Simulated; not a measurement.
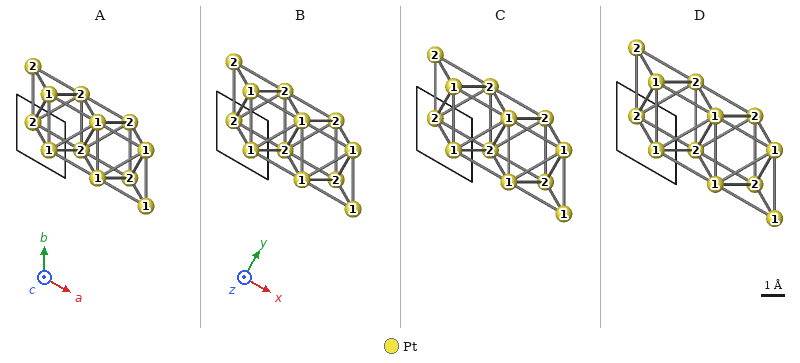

A scan of a crystal of Pt (P6_3/mmc) along one coordinate. x, y and z are the Cartesian axes of the input. A ball-and-stick model of the cell of the calculation, repeated 3 × 2 × 2 with one cell outlined, seen along the c axis.

These are results of DFT r2SCAN, scalar-relativistic, plane waves, PAW, not measurements. (plane-wave cutoff 500 eV; k-point mesh 18 × 18 × 10; occupations gaussian; smearing width 0.15 eV; no spin polarisation). Energies (free energies at the smearing named) are counted from the cell as listed in its source, which wasn't relaxed.

> What is being scanned?

The cell is strained equally along x and y, with the atoms kept at their fractional coordinates. In the frames the strain is −0.10 (A), −0.05 (B), 0.025 (C), 0.10 (D). Their energies are 776 meV/atom, 110 meV/atom, 66 meV/atom, 495 meV/atom.

Timing: 10 of the runs behind this (r2SCAN single point; inputs of 2 atoms) took 24 to 32 s of wall time each (median 28 s), on one thread of Intel Xeon at 2.5 GHz (Skylake/Cascade Lake). The hosts were shared, and the program was a development build.
